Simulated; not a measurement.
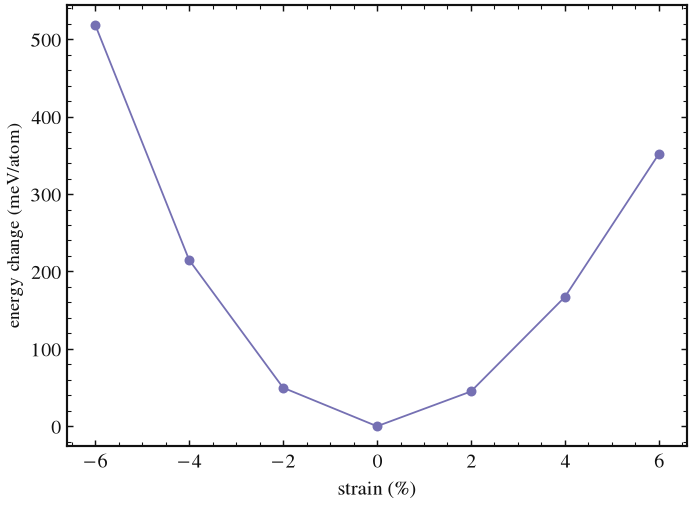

The figure shows the energy change against strain for TaRu, space group Pm-3m (No. 221).

Structure:
```xyz
2
Lattice="3.1398 0.0000 0.0000 0.0000 3.1398 0.0000 0.0000 0.0000 3.1398" Properties=species:S:1:pos:R:3 pbc="T T T"
Ta    1.5699    1.5699    1.5699
Ru    0.0000    0.0000    0.0000
```

Calculation: energy, stress and cell of a relaxed crystal along a series of strains, atoms and what the cell freedom names relaxed within the symmetry; stress is positive in compression; plane waves with PAW datasets, Γ-centred k mesh; energies extrapolated to zero smearing. Level: PBEsol, no spin polarisation.

```json
{"setting": "wave cutoff", "value": "420 eV"}
{"setting": "k mesh", "value": "16×16×16"}
{"setting": "occupations", "value": "Gaussian"}
{"setting": "smearing width", "value": "0.1 eV"}
{"setting": "strain kind", "value": "isotropic"}
{"setting": "cell freedom", "value": "cell held, all vectors scaled"}
```

From this curve and the settings, what does the calculation give for the volume change and stress xx at the same points?

The volume change rises from −16.94 % at strain −6 % to 19.10 % at 6 %. The stress xx falls from 75 GPa at strain −6 % to −32 GPa at 6 %, and changes sign near 0 %.

```csv
strain (%),volume change (%),stress xx (GPa)
-6,-16.94,75
-4,-11.53,43
-2,-5.88,19
0,0.00,0
2,6.12,-14
4,12.49,-25
6,19.10,-32
```

Limits of the calculation: far from the equilibrium volume; no spin polarisation, a magnetic state may lie lower.

Timing: 7 timed runs behind this (PBEsol single point; inputs of 2 atoms) needed 2.2 to 7.5 s of wall time each (median 6.2 s), on one thread of Intel Xeon 6975P-C (Granite Rapids) or Intel Xeon Platinum 8259CL (Skylake/Cascade Lake). Launch command: `dft run input.yaml --threads 1 --pin off --max-ram 2560MiB --backend cpu --events-out ev --progress --plain --runs-dir out`. The hosts were shared with other jobs. The program was a development build.
